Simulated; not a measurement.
WSe$_{2}$ (6 atoms in the cell), run with an electronic-structure code.

```
crystal:
  lattice:
    - [3.2710958588, 0.0, 0.0]
    - [-1.6355479294, 2.832852112, 0.0]
    - [0.0, 0.0, 13.2236718703]
  atoms:
    - { symbol: W, position: [0.6666666667, 0.3333333333, 0.75] }
    - { symbol: W, position: [0.3333333333, 0.6666666667, 0.25] }
    - { symbol: Se, position: [0.3333333333, 0.6666666667, 0.8766071857] }
    - { symbol: Se, position: [0.6666666667, 0.3333333333, 0.3766071857] }
    - { symbol: Se, position: [0.3333333333, 0.6666666667, 0.6233928143] }
    - { symbol: Se, position: [0.6666666667, 0.3333333333, 0.1233928143] }
basis:
  ecutwfc: 420
kpoints:
  mp_grid: { grid: [12, 12, 2] }
hamiltonian:
  xc: pbesol
scf:
  occupations: { method: gaussian, width: 0.02 }
  max_iter: 100
output:
  forces: true
  eigenvalues: true
  stress: true
magnetization:
  spin_polarized: true
  initial_magnetization: 15
```

Command:
```bash
dft run input.yaml --threads 1 --pin off --max-ram 2560MiB --backend cpu --events-out ev --progress --plain --runs-dir out
```

Question: Will this run converge, and how?

Answer: It converged, after 12 iterations. The residual falls at every step. The net moment goes from 15.0 to 0.0 μB per cell, so the magnetism dies out. The input holds an odd setting (an impossible spin). The SCF closed; whether the result suffers isn't judged here.

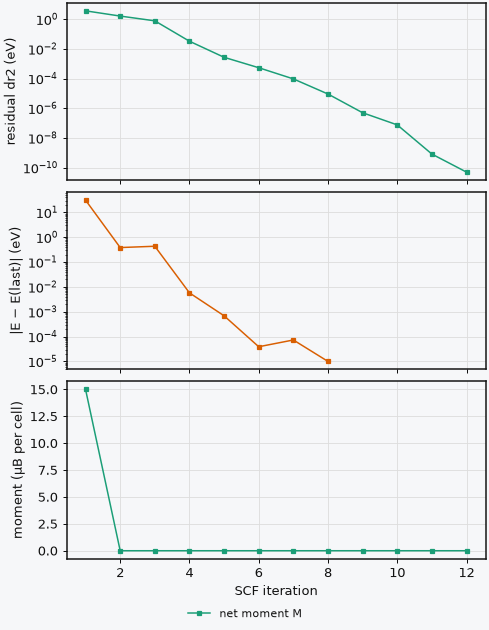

SCF iterations of a calculation: density residual dr2, distance of the Harris–Foulkes energy from its last value, magnetic moments. Energy differences below 3 × 10⁻⁶ eV aren't drawn. dr2 is the charge part; the magnetisation has a residual of its own.
